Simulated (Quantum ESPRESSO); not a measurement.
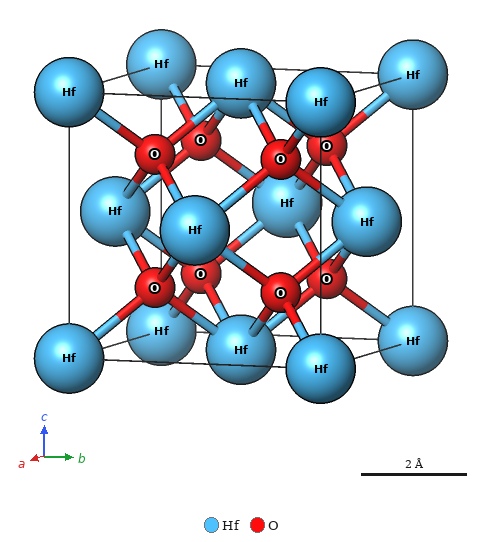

Fig. 1: The input geometry (ball-and-stick view of the cell 4 times as large as that of the calculation, set on its symmetry axes, seen slightly off an axis). An atom can appear more than once, as a periodic image.

## Band-structure run of HfO2 (part 1 of 2)

The run: band-structure run of HfO2 (Fm-3m, 3 atoms in the cell). Method and program: Kohn-Sham DFT of a periodic cell, PBE, SG15 PBE 1.2, no spin polarisation (Quantum ESPRESSO 7.5).

The structure derives from an entry of the Crystallography Open Database.

## The program's output
```
This program is part of the open-source Quantum ESPRESSO suite
     for quantum simulation of materials; please cite
         "P. Giannozzi et al., J. Phys.:Condens. Matter 21 395502 (2009);
         "P. Giannozzi et al., J. Phys.:Condens. Matter 29 465901 (2017);
         "P. Giannozzi et al., J. Chem. Phys. 152 154105 (2020);
          URL
     in publications or presentations arising from this work. More details at

     Message from routine setup:
     using ibrav=0 with symmetry is DISCOURAGED, use correct ibrav instead

     G-vector sticks info
     --------------------
     sticks:   dense  smooth     PW     G-vecs:    dense   smooth      PW
     Sum        1135    1135    337                25125    25125    4015

     Using Slab Decomposition

     bravais-lattice index     =            0
     lattice parameter (alat)  =       6.8349  a.u.
     unit-cell volume          =     225.7738 (a.u.)^3
     number of atoms/cell      =            3
     number of atomic types    =            2
     number of electrons       =        38.00
     number of Kohn-Sham states=           27
     kinetic-energy cutoff     =      88.0000  Ry
     charge density cutoff     =     352.0000  Ry
     scf convergence threshold =      6.0E-10
     mixing beta               =       0.5000
     number of iterations used =            8  plain     mixing
     Exchange-correlation= PBE
                           (   1   4   3   4   0   0   0)

     celldm(1)=   6.834858  celldm(2)=   0.000000  celldm(3)=   0.000000
     celldm(4)=   0.000000  celldm(5)=   0.000000  celldm(6)=   0.000000

     crystal axes: (cart. coord. in units of alat)
               a(1) = (   0.000000   0.707107   0.707107 )
               a(2) = (   0.707107   0.000000   0.707107 )
               a(3) = (   0.707107   0.707107   0.000000 )

     reciprocal axes: (cart. coord. in units 2 pi/alat)
               b(1) = ( -0.707107  0.707107  0.707107 )
               b(2) = (  0.707107 -0.707107  0.707107 )
               b(3) = (  0.707107  0.707107 -0.707107 )

     PseudoPot. # 1 for Hf read from file:
     Hf_ONCV_PBE-1.2.upf
     Pseudo is Norm-conserving, Zval = 26.0
     Generated using ONCVPSP code by D. R. Hamann
     Using radial grid of  602 points,  8 beta functions with:
                l(1) =   0
                l(2) =   0
                l(3) =   1
                l(4) =   1
                l(5) =   2
                l(6) =   2
                l(7) =   3
                l(8) =   3

     PseudoPot. # 2 for O  read from file:
     O_ONCV_PBE-1.2.upf
     Pseudo is Norm-conserving, Zval =  6.0
     Generated using ONCVPSP code by D. R. Hamann
     Using radial grid of  602 points,  4 beta functions with:
                l(1) =   0
                l(2) =   0
                l(3) =   1
                l(4) =   1

     atomic species   valence    mass     pseudopotential
     Hf               26.00   178.49000     Hf( 1.00)
     O                 6.00    15.99900     O ( 1.00)

     48 Sym. Ops., with inversion, found

   Cartesian axes

     site n.     atom                  positions (alat units)
         1        Hf     tau(   1) = (   0.0000000   0.0000000   0.0000000  )
         2        O      tau(   2) = (   1.0606602   1.0606602   1.0606602  )
         3        O      tau(   3) = (   0.3535534   0.3535534   0.3535534  )

     number of k points=    35  Fermi-Dirac smearing, width (Ry)=  0.0037
                       cart. coord. in units 2pi/alat
        k(    1) = (   0.0000000   0.0000000   0.0000000), wk =   0.0027435
        k(    2) = (   0.0785674   0.0785674  -0.0785674), wk =   0.0219479
        k(    3) = (   0.1571348   0.1571348  -0.1571348), wk =   0.0219479
        k(    4) = (   0.2357023   0.2357023  -0.2357023), wk =   0.0219479
        k(    5) = (   0.3142697   0.3142697  -0.3142697), wk =   0.0219479
        k(    6) = (   0.1571348   0.0000000  -0.0000000), wk =   0.0164609
        k(    7) = (   0.2357023   0.0785674  -0.0785674), wk =   0.0658436
        k(    8) = (   0.3142697   0.1571348  -0.1571348), wk =   0.0658436
        k(    9) = (   0.3928371   0.2357023  -0.2357023), wk =   0.0658436
        k(   10) = (  -0.2357023  -0.3928371   0.3928371), wk =   0.0658436
        k(   11) = (  -0.1571348  -0.3142697   0.3142697), wk =   0.0658436
        k(   12) = (  -0.0785674  -0.2357023   0.2357023), wk =   0.0658436
        k(   13) = (  -0.0000000  -0.1571348   0.1571348), wk =   0.0329218
        k(   14) = (   0.3142697   0.0000000  -0.0000000), wk =   0.0164609
        k(   15) = (   0.3928371   0.0785674  -0.0785674), wk =   0.0658436
        k(   16) = (   0.4714045   0.1571348  -0.1571348), wk =   0.0658436
        k(   17) = (  -0.1571348  -0.4714045   0.4714045), wk =   0.0658436
        k(   18) = (  -0.0785674  -0.3928371   0.3928371), wk =   0.0658436
        k(   19) = (  -0.0000000  -0.3142697   0.3142697), wk =   0.0329218
        k(   20) = (   0.4714045   0.0000000  -0.0000000), wk =   0.0164609
        k(   21) = (   0.5499719   0.0785674  -0.0785674), wk =   0.0658436
        k(   22) = (  -0.0785674  -0.5499719   0.5499719), wk =   0.0658436
        k(   23) = (  -0.0000000  -0.4714045   0.4714045), wk =   0.0329218
        k(   24) = (   0.6285394   0.0000000  -0.0000000), wk =   0.0164609
        k(   25) = (  -0.0000000  -0.6285394   0.6285394), wk =   0.0329218
        k(   26) = (   0.3142697   0.1571348  -0.0000000), wk =   0.0658436
        k(   27) = (   0.3928371   0.2357023  -0.0785674), wk =   0.1316872
        k(   28) = (  -0.2357023  -0.3928371   0.5499719), wk =   0.1316872
        k(   29) = (   0.4714045   0.1571348  -0.0000000), wk =   0.0658436
        k(   30) = (  -0.1571348  -0.4714045   0.6285394), wk =   0.1316872
        k(   31) = (  -0.0785674  -0.3928371   0.5499719), wk =   0.1316872
        k(   32) = (  -0.0000000  -0.3142697   0.4714045), wk =   0.0658436
        k(   33) = (  -0.0785674  -0.5499719   0.7071068), wk =   0.0658436
        k(   34) = (  -0.0000000  -0.4714045   0.6285394), wk =   0.0658436
        k(   35) = (  -0.0785674  -0.3928371   0.7071068), wk =   0.0658436

     Dense  grid:    25125 G-vectors     FFT dimensions: (  45,  45,  45)

     Initial potential from superposition of free atoms

     starting charge      37.8766, renormalised to      38.0000
     Starting wfcs are random

     Self-consistent Calculation

     iteration #  1     ecut=    88.00 Ry     beta= 0.50
     Davidson diagonalization with overlap
     ethr =  1.00E-02,  avg # of iterations = 10.9

     total energy              =    -511.40523798 Ry
     estimated scf accuracy    <       1.09329069 Ry

     iteration #  2     ecut=    88.00 Ry     beta= 0.50
     Davidson diagonalization with overlap
     ethr =  2.88E-03,  avg # of iterations =  2.0

     total energy              =    -511.71506785 Ry
     estimated scf accuracy    <       0.37951893 Ry

     iteration #  3     ecut=    88.00 Ry     beta= 0.50
     Davidson diagonalization with overlap
     ethr =  9.99E-04,  avg # of iterations =  2.0

     total energy              =    -511.79075696 Ry
     estimated scf accuracy    <       0.01212512 Ry

     iteration #  4     ecut=    88.00 Ry     beta= 0.50
     Davidson diagonalization with overlap
     ethr =  3.19E-05,  avg # of iterations =  2.6

     total energy              =    -511.79247817 Ry
     estimated scf accuracy    <       0.00240307 Ry

     iteration #  5     ecut=    88.00 Ry     beta= 0.50
     Davidson diagonalization with overlap
     ethr =  6.32E-06,  avg # of iterations =  2.1

     total energy              =    -511.79275520 Ry
     estimated scf accuracy    <       0.00009521 Ry

     iteration #  6     ecut=    88.00 Ry     beta= 0.50
     Davidson diagonalization with overlap
     ethr =  2.51E-07,  avg # of iterations =  2.7

     total energy              =    -511.79276988 Ry
     estimated scf accuracy    <       0.00000149 Ry

     iteration #  7     ecut=    88.00 Ry     beta= 0.50
     Davidson diagonalization with overlap
     ethr =  3.91E-09,  avg # of iterations =  3.2

     total energy              =    -511.79277044 Ry
     estimated scf accuracy    <       0.00000231 Ry

     iteration #  8     ecut=    88.00 Ry     beta= 0.50
     Davidson diagonalization with overlap
     ethr =  3.91E-09,  avg # of iterations =  1.4

     total energy              =    -511.79277060 Ry
     estimated scf accuracy    <       0.00000013 Ry

     iteration #  9     ecut=    88.00 Ry     beta= 0.50
     Davidson diagonalization with overlap
     ethr =  3.52E-10,  avg # of iterations =  2.0

     total energy              =    -511.79277063 Ry
     estimated scf accuracy    <          3.1E-09 Ry

     iteration # 10     ecut=    88.00 Ry     beta= 0.50
     Davidson diagonalization with overlap
     ethr =  8.20E-12,  avg # of iterations =  2.1

     End of self-consistent calculation

          k = 0.0000 0.0000 0.0000 (  3143 PWs)   bands (ev):

   -42.9189 -11.4287 -11.4287 -11.4287  -0.2852   2.4560   7.1652   7.1652
     7.1652   7.2796   7.2796   7.2796   7.5431  13.0648  13.0648  13.0648
    17.6711  17.6711  17.6711  22.0392  22.0392  23.8661  28.3803  28.3803
    28.3803  32.2109  32.2109

          k = 0.0786 0.0786-0.0786 (  3161 PWs)   bands (ev):

   -42.9175 -11.4769 -11.4340 -11.4340  -0.1312   2.3479   7.1675   7.1675
     7.1682   7.2756   7.2756   7.2797   7.5096  13.1831  13.1831  13.3917
    17.3005  17.4464  17.4464  22.2620  22.2620  24.3643  27.8418  28.1791
    28.1791  31.7645  32.6228

          k = 0.1571 0.1571-0.1571 (  3143 PWs)   bands (ev):

   -42.9140 -11.5952 -11.4474 -11.4474   0.2566   2.1027   7.1730   7.1730
     7.1782   7.2663   7.2663   7.2800   7.4428  13.4873  13.4873  14.1899
    16.5151  16.9940  16.9940  22.6505  22.6505  25.1188  27.1774  27.7733
    27.7733  30.8768  33.7394

          k = 0.2357 0.2357-0.2357 (  3136 PWs)   bands (ev):

   -42.9099 -11.7243 -11.4625 -11.4625   0.6701   1.8968   7.1787   7.1787
     7.1946   7.2576   7.2576   7.2803   7.3882  13.8316  13.8316  15.0415
    15.7565  16.6335  16.6335  22.8134  22.8134  24.9845  27.4778  27.4778
    27.5883  30.1294  35.3323

          k = 0.3143 0.3143-0.3143 (  3160 PWs)   bands (ev):

   -42.9073 -11.8055 -11.4724 -11.4724   0.8789   1.8502   7.1818   7.1818
     7.2093   7.2531   7.2531   7.2805   7.3609  14.0422  14.0422  15.2893
    15.5543  16.4863  16.4863  22.7574  22.7574  25.0031  27.3391  27.3835
    27.3835  30.3157  36.8313

          k = 0.1571 0.0000-0.0000 (  3155 PWs)   bands (ev):

   -42.9170 -11.4808 -11.4418 -11.4418  -0.0778   2.3114   7.1684   7.1684
     7.1690   7.2758   7.2758   7.2766   7.4994  13.1957  13.1957  13.5687
    16.6370  17.6845  17.6845  22.1896  22.3817  24.5368  27.8905  27.8905
    28.1218  31.6482  32.7430

          k = 0.2357 0.0786-0.0786 (  3151 PWs)   bands (ev):

   -42.9142 -11.5685 -11.4571 -11.4548   0.2394   2.1101   7.1729   7.1734
     7.1762   7.2672   7.2692   7.2766   7.4466  13.4178  13.4398  14.2706
    15.7847  17.4122  17.4977  22.4708  22.6764  25.2293  27.2302  27.4654
    27.8497  31.2411  33.4756

          k = 0.3143 0.1571-0.1571 (  3140 PWs)   bands (ev):

   -42.9103 -11.6864 -11.4756 -11.4726   0.6610   1.8865   7.1785   7.1801
     7.1901   7.2582   7.2603   7.2768   7.3925  13.7423  13.7538  15.1376
    15.1796  16.9034  17.1177  22.7289  22.8771  25.2144  27.1206  27.1976
    27.8576  30.6187  34.6713

          k = 0.3928 0.2357-0.2357 (  3145 PWs)   bands (ev):

   -42.9072 -11.7761 -11.4973 -11.4812   0.9415   1.7987   7.1824   7.1849
     7.2061   7.2532   7.2535   7.2769   7.3595  13.8696  14.0447  14.8370
    15.8874  16.6334  16.7089  22.8073  22.8302  25.0298  26.8808  27.1691
    28.1235  30.4132  36.1143

          k =-0.2357-0.3928 0.3928 (  3150 PWs)   bands (ev):

   -42.9064 -11.7998 -11.5095 -11.4789   0.9954   1.8053   7.1835   7.1860
     7.2119   7.2508   7.2528   7.2769   7.3516  13.8080  14.2359  14.8166
    16.0610  16.3020  16.8017  22.6960  22.9097  25.0448  26.7349  27.2477
    28.0245  30.5438  36.3866

          k =-0.1571-0.3143 0.3143 (  3129 PWs)   bands (ev):

   -42.9081 -11.7487 -11.5057 -11.4667   0.8703   1.8123   7.1815   7.1837
     7.2009   7.2531   7.2566   7.2771   7.3682  13.6740  14.1862  15.1432
    15.6466  16.0918  17.1551  22.6223  23.0533  25.0525  26.7385  27.4092
    28.1631  30.3524  35.0763

          k =-0.0786-0.2357 0.2357 (  3143 PWs)   bands (ev):

   -42.9117 -11.6450 -11.4864 -11.4503   0.5144   1.9590   7.1766   7.1784
     7.1842   7.2597   7.2643   7.2774   7.4095  13.4769  13.8255  14.8186
    15.7809  16.3347  17.5077  22.5593  22.9914  25.2418  26.8548  27.6981
    27.7308  30.8177  33.7851

          k =-0.0000-0.1571 0.1571 (  3156 PWs)   bands (ev):

   -42.9154 -11.5373 -11.4576 -11.4374   0.1040   2.1938   7.1708   7.1718
     7.1727   7.2688   7.2725   7.2782   7.4671  13.2762  13.4160  13.9254
    16.5863  16.8861  17.6961  22.3575  22.6475  24.9416  27.4106  27.5896
    28.0900  31.4128  33.0071

          k = 0.3143 0.0000-0.0000 (  3162 PWs)   bands (ev):

   -42.9123 -11.6073 -11.4748 -11.4748   0.4698   1.9727   7.1762   7.1762
     7.1823   7.2666   7.2666   7.2690   7.4174  13.5805  13.5805  14.7566
    14.8907  17.6251  17.6251  22.5986  22.6335  25.8879  27.0392  27.0392
    27.3327  31.3699  33.7737

          k = 0.3928 0.0786-0.0786 (  3133 PWs)   bands (ev):

   -42.9092 -11.6882 -11.5013 -11.4923   0.8445   1.7783   7.1809   7.1827
     7.1940   7.2585   7.2601   7.2682   7.3778  13.7335  13.8836  14.1216
    15.7853  17.3250  17.3781  22.6635  22.8646  25.8544  26.7358  26.7679
    27.5624  31.4188  34.4094

          k = 0.4714 0.1571-0.1571 (  3148 PWs)   bands (ev):

   -42.9062 -11.7508 -11.5442 -11.5013   1.1542   1.6690   7.1848   7.1913
     7.2067   7.2532   7.2533   7.2680   7.3482  13.3812  14.2258  14.2844
    16.6228  16.8882  16.9489  22.6972  23.0403  25.3018  26.3128  26.7500
    28.6514  31.1427  35.1753

          k =-0.1571-0.4714 0.4714 (  3152 PWs)   bands (ev):

   -42.9049 -11.7649 -11.5862 -11.4977   1.2315   1.6951   7.1866   7.1961
     7.2143   7.2474   7.2526   7.2682   7.3368  13.3083  14.2997  14.5521
    16.2328  16.8584  17.1034  22.6599  23.1879  25.0731  26.1061  26.8607
    29.0957  30.9949  34.9745

          k =-0.0786-0.3928 0.3928 (  3145 PWs)   bands (ev):

   -42.9058 -11.7345 -11.5978 -11.4833   1.1683   1.6907   7.1856   7.1954
     7.2069   7.2477   7.2553   7.2696   7.3446  13.4051  14.4434  14.7651
    15.6242  16.5703  17.3867  22.5300  23.3193  25.2261  25.9904  27.0592
    29.0424  30.9234  34.1435

          k =-0.0000-0.3143 0.3143 (  3130 PWs)   bands (ev):

   -42.9084 -11.6916 -11.5546 -11.4645   0.8918   1.7766   7.1817   7.1904
     7.1912   7.2528   7.2602   7.2727   7.3709  13.4482  14.3765  15.0039
    15.7542  15.7696  17.5996  22.4994  23.2659  25.3662  26.1449  27.3994
    28.4400  30.9733  33.6356

          k = 0.4714 0.0000-0.0000 (  3126 PWs)   bands (ev):

   -42.9069 -11.7430 -11.5122 -11.5122   1.1458   1.6264   7.1844   7.1844
     7.2081   7.2571   7.2571   7.2605   7.3541  13.0774  14.1701  14.1701
    16.6078  17.3164  17.3164  22.3700  23.1262  26.0922  26.4576  26.4576
    27.6258  31.9544  34.6807

          k = 0.5500 0.0786-0.0786 (  3149 PWs)   bands (ev):

   -42.9047 -11.7849 -11.5451 -11.5231   1.4196   1.5227   7.1875   7.1903
     7.2213   7.2526   7.2532   7.2590   7.3338  12.5833  14.4408  14.5024
    16.9497  17.0167  17.4121  22.3105  23.3303  25.3914  26.0752  26.3892
    29.0435  32.0734  34.2555

          k =-0.0786-0.5500 0.5500 (  3150 PWs)   bands (ev):
```

A run of the PBE band structure behind this (3 atoms in its input) took 2.8 min (wall time) on one thread of Arm Neoverse V1. The host was shared, so the time is rough.
